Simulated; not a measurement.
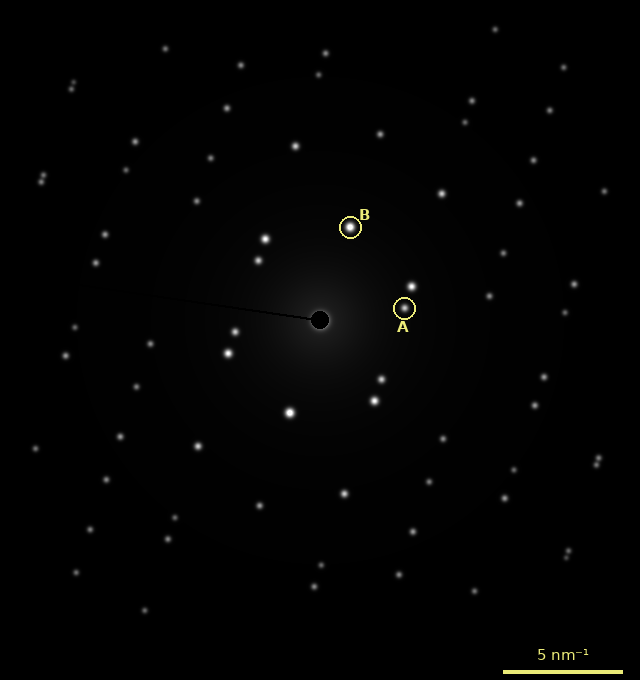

Simulated selected-area electron diffraction pattern (200 kV, kinematic approximation, thin crystal, B = 0.5 Å² for all atoms). Two individuals of a reflection twin are superposed (a geometric construction: whether this twin forms is not tested). Crystal: Hf, space group P6_3/mmc (No. 194), a = 3.198 Å, c = 5.046 Å (hexagonal axes), zone axis [101]. Structure: the geometry relaxed with DFT r2SCAN, scalar-relativistic, plane waves, PAW.

In the first individual spot A is 0 -1 0 and spot B is 1 -1 -1.

Find the twin plane.

Answer. (1-1-1). The spot positions of the combined pattern are mirror-symmetric about the row through 1 -1 -1 (d = 2.428 Å), which both individuals share, while a single individual has only symmetry 2mm without that mirror line. Friedel's law adds the mirror line at right angles, so a twin on (58-5) would give the same picture; the more widely spaced plane was used.

Which other reflections coincide?

Answer. Within the frame only the reflections of the common row coincide.

Cost: the r2SCAN cell relaxation behind this (2 atoms in its input) took 61 s (wall time) on one thread (processor not recorded). The program was a development build.
